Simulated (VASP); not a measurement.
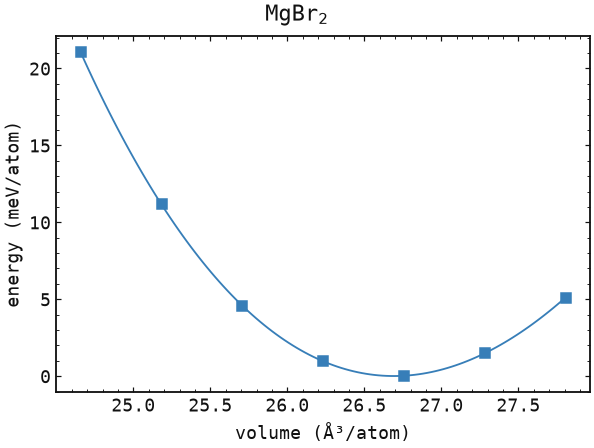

Plotted: energy against volume for MgBr₂, space group P-3m1 (No. 164).

Cell as given: a = 3.810 Å, b = 3.810 Å, c = 6.260 Å, α = 90.00°, β = 90.00°, γ = 120.00°; 3 atoms.

Computed with VASP 6.6.1: plane-wave DFT, no spin polarisation; energies at scaled volumes of the given cell, shape and fractions fixed, counted from the fit's minimum, third-order Birch-Murnaghan fit. Level: PBE.

| setting | value |
| --- | --- |
| k mesh | 8×8×5 |
| occupations | Fermi–Dirac |
| smearing width | 0.05 eV |
| potentials | VASP PAW PBE potentials, recommended |
| wave cutoff | 520 eV |

This calculation gives: equilibrium volume 26.69 Å³/atom and bulk modulus 37.8 GPa.

Now Br is replaced by Cl on all its sites, which gives MgCl₂ in the same structure. How do these quantities change?

The equilibrium volume falls from 26.69 to 23.33 Å³/atom (−13 %) and the bulk modulus rises from 37.8 to 43.5 GPa (+15 %).

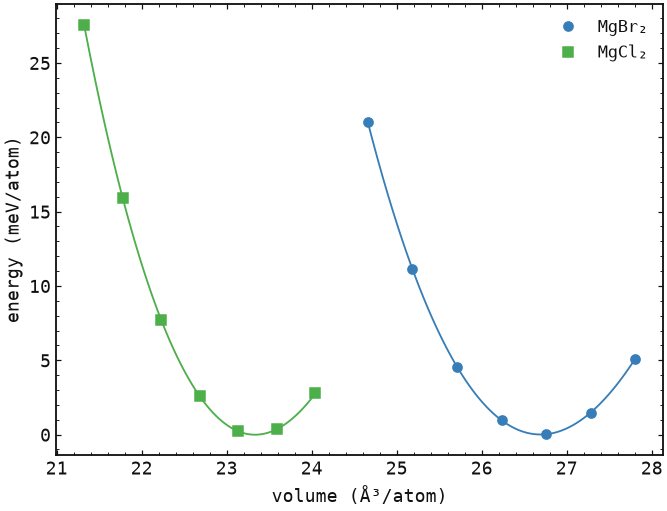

The two results together.

For both, limits of the calculation: the atomic fractions, and in a volume scan the shape, are frozen while scaling, which makes layered, chain and framework solids too stiff.

V0 and the bulk modulus come from third-order Birch–Murnaghan fits.

Wall time of the runs with 3 atoms in the input: PBE single point (2 runs), 19 to 31 s each; PBE equation of state (14 runs), 22 s to 4.1 min each. They ran on one MPI rank of Intel Xeon Platinum 8559C (Emerald Rapids). Launch command: `mpirun -np 1 vasp_std > vasp.out`. Each time covers all that its run computed. The hosts were shared with other jobs, which can slow a run.
